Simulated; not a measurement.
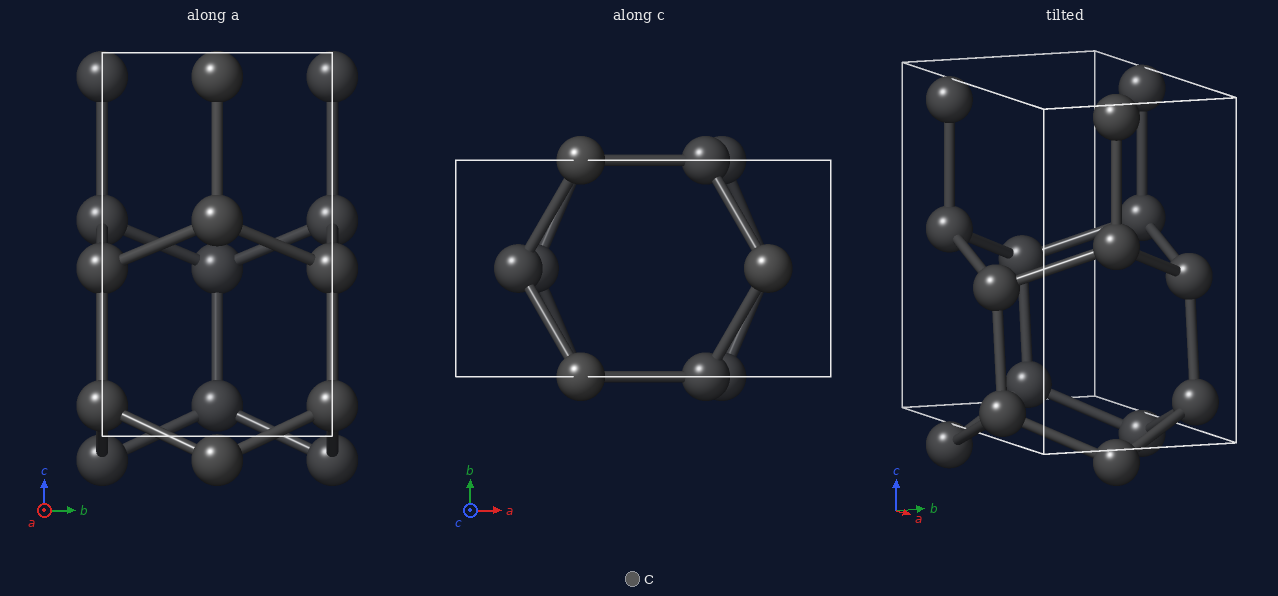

The image is a ball-and-stick drawing of a crystal, viewed along the a axis, along the c axis and slightly off an axis. Lines trace the edges of the conventional unit cell. Cell: a = 4.336 Å, b = 2.503 Å, c = 4.169 Å, α = 90.00°, β = 90.00°, γ = 90.00°.

- The element is carbon.
- It is base-centred monoclinic, space group Cm (No. 8).
- The cell holds eight atoms.
- By contacts within bonding range, the coordination numbers are C 4.

The structure comes from an entry, possibly a prediction, of the Crystallography Open Database. The cell was then strained or its atoms displaced on purpose. A calculation with the program used it as input.

At this level of theory the run's own cell isn't at rest (compressed, at 5 GPa and force components up to 4.2 eV/Å), so its distances can differ from those at equilibrium, the more so the softer the solid.

The r2SCAN single point behind this (4 atoms in its input) took 16 s of wall time on one thread of Arm Neoverse V1, with a peak memory of 0.41 GiB. The host was shared, so the time is rough. The program was a development build.
